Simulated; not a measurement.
One cell, run at 4 values of the k-point mesh.
- system: Th (Fm-3m, 1 atom in the cell)
- method: DFT, PBE, PAW with the program's default frozen-core files, scalar-relativistic; cutoff 420 eV, Fermi–Dirac smearing of 0.05 eV
ΔE is the free energy less its value at the densest setting, 20×20×20.
Dashed lines or grey bands mark the tolerance: 1 meV/atom.
On logarithmic panels, open markers lie below the reference value and filled ones above.
Values: 4×4×4, 7×7×7, 10×10×10 and 20×20×20.

How do the results converge (to 1 meV/atom)?

Answer. The free energy at the last setting but one, 10×10×10, is still more than 1 meV/atom from the densest setting's value, so the scan doesn't show it converged. It is off by 310 meV/atom at 4×4×4, 17 meV/atom at 7×7×7 and 12 meV/atom at 10×10×10.

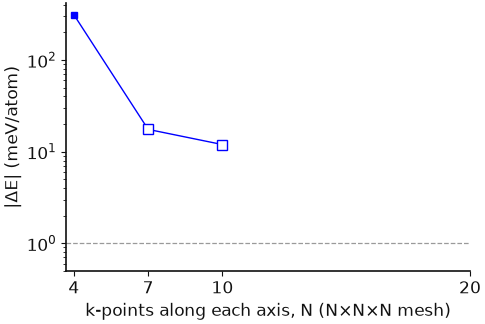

Time and hardware: 4 timed runs behind this needed 2.1 to 4.9 s of wall time each, on one thread (processor not recorded). The program was a development build.
